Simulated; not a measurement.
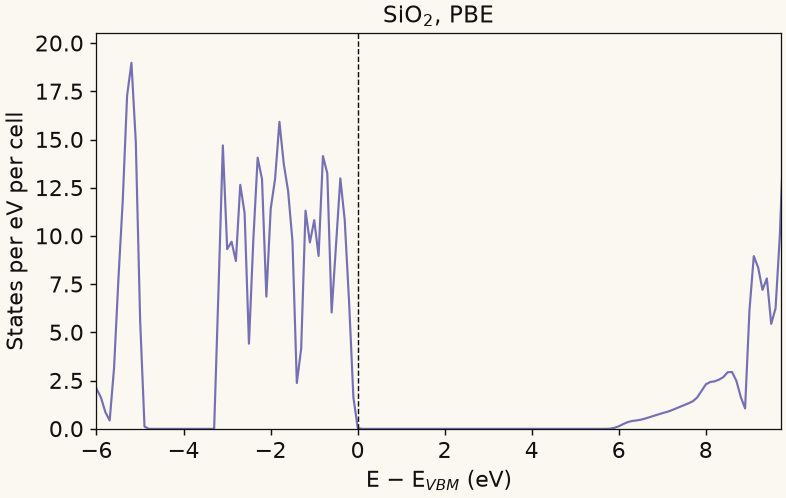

Density of states. Energies are counted from the top of the valence band.

Structure: SiO₂, space group P4_32_12 (No. 96), 12 atoms in the cell; a = 4.976 Å, c = 6.901 Å (tetragonal axes).

Method: PBE, all-electron LAPW, no spin polarisation, no spin-orbit coupling, 6×6×4 k mesh in the self-consistent step, Fermi-Dirac smearing of 0.05 eV.

### Metal or insulator, going by the density of states?

There is a gap; over the k points computed it is 5.73 eV.

The density of states comes from the program's own step for it, whose mesh and broadening can differ from those of the self-consistent step. LDA, GGA and most meta-GGA functionals understate gaps. The cell is at 5 GPa in this functional. The usual form of SiO2 is α-quartz.

Run time: the run behind this (12 atoms in its input) took 2.9 min (wall time) on 8 threads of AMD EPYC (Zen 3), with a peak memory of 2.2 GiB. The host was shared with other jobs. The program was a development build.
